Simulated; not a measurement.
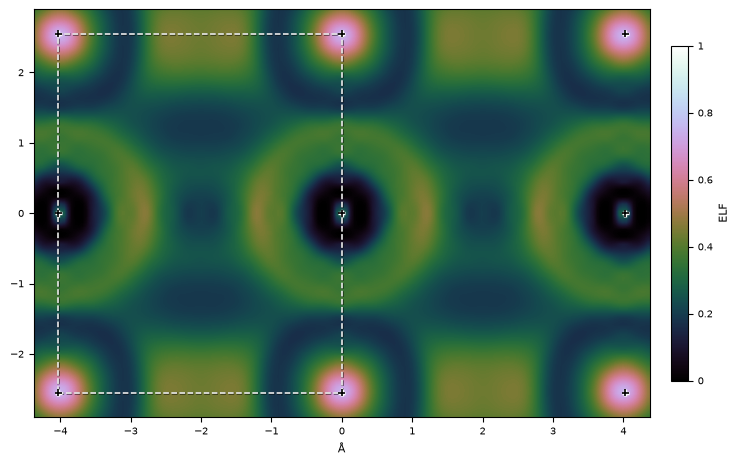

The ELF on a plane through atoms (crosses mark nuclei in the plane).

All numbers below come from DFT PBE, scalar-relativistic, plane waves, PAW.

Candidates:
A. PbI₂, a = 4.68 Å, b = 4.68 Å, c = 8.45 Å, α = 90.00°, β = 90.00°, γ = 120.00°. Space group P-3m1; changed on purpose from its base cell (volume × 1.10, shape and atoms relaxed).
B. Ni₂Ge, a = 4.03 Å, b = 4.03 Å, c = 5.10 Å, α = 90.00°, β = 90.00°, γ = 120.00°. Space group P6₃/mmc; a cell that goes back to a database of computed crystals (as listed there, or changed since), not necessarily the ambient phase; computed without spin polarisation.
C. Bi₈Te₇Se₄ (cell with a defect), a = 8.70 Å, b = 8.70 Å, c = 11.80 Å, α = 68.36°, β = 68.36°, γ = 60.00°. 

Q: Which system is this?

A: Candidate B: Ni₂Ge on the (100) plane of the conventional cell, which holds Ni and Ge. Ni–Ge (2.55 Å): the ELF is about 0.35 at the midpoint.

Timing: 3 timed runs behind this (inputs of 3 to 19 atoms) took 34 s to 3.5 min of wall time each, on 1 to 4 threads of various AMD EPYC and Intel Xeon processors. The hosts were shared, so the times are rough. The program was a development build.
